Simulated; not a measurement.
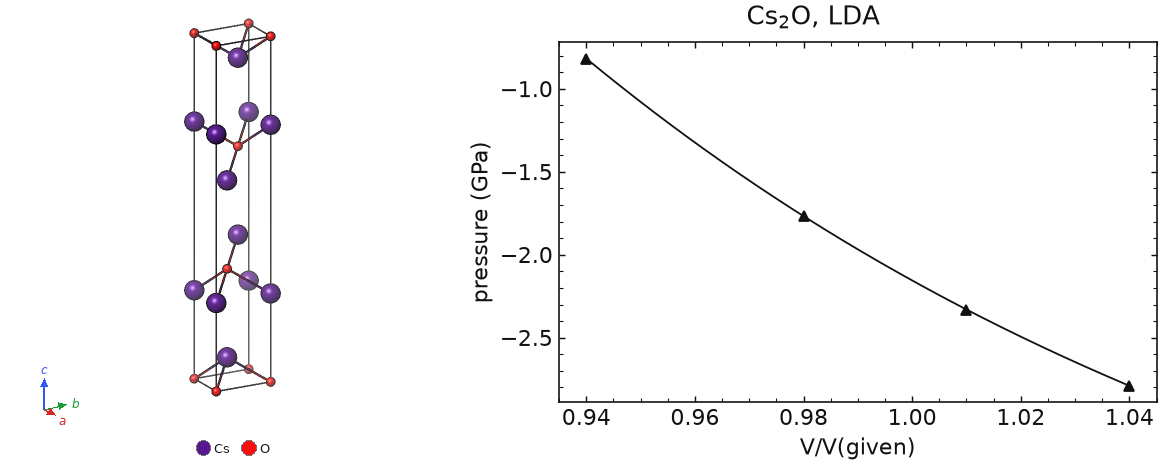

Calculation: periodic Kohn-Sham DFT of a crystal at fixed atoms, scaled to the stated factor times the given cell; pressure positive in compression. Level: LDA.

- method: all-electron PAW
- relativity: scalar
- k mesh: 8×8×8
- occupations: Fermi–Dirac
- smearing width: 0.03 eV
- nucleus: Gaussian

Cell as given: a = 6.790 Å, b = 6.790 Å, c = 6.790 Å, α = 36.53°, β = 36.53°, γ = 36.53°; 3 atoms.

Caption: Pressure against V/V(given) for Cs₂O, space group R-3m (No. 166). The conventional cell is drawn beside the plot.

V(given) is 33.10 Å³/atom.

The pressure falls from −0.817 GPa at V/V(given) 0.94 to −2.790 GPa at 1.04.

Limits of the calculation: field gradient without spin-orbit coupling on heavy atoms; no spin-orbit coupling on heavy atoms; the volumes run don't bracket the minimum of the energy, so any equilibrium value is extrapolated; the atomic fractions, and in a volume scan the shape, are frozen while scaling, which makes layered, chain and framework solids too stiff.

One of the inputs:
```
crystal:
  lattice:
    - [2.1350689247, 1.2326826184, 6.3510300548]
    - [-2.1350689247, 1.2326826184, 6.3510300548]
    - [0.0, -2.4653652368, 6.3510300548]
  atoms:
    - { symbol: Cs, position: [0.256, 0.256, 0.256] }
    - { symbol: Cs, position: [0.744, 0.744, 0.744] }
    - { symbol: O, position: [0.0, 0.0, 0.0] }
kpoints:
  mp_grid: { grid: [8, 8, 8] }
scf:
  occupations: { method: fermi_dirac, width: 0.03 }
hamiltonian:
  xc: lda
  pseudopotentials: { kind: all_electron, datasets: crystal }
output:
  forces: true
  stress: true
  eigenvalues: true
  efg: { contact_densities: true }
```

Launched with:
```bash
dft run input.yaml --threads 1 --pin off --max-ram 4096MiB --backend cpu --events-out ev --progress --plain --runs-dir out
```

Cost: 4 timed runs behind this (inputs of 3 atoms) took 38 to 43 s of wall time each, on one thread of Intel Xeon at 2.5 GHz (Skylake/Cascade Lake). The hosts were shared, and the program was a development build.
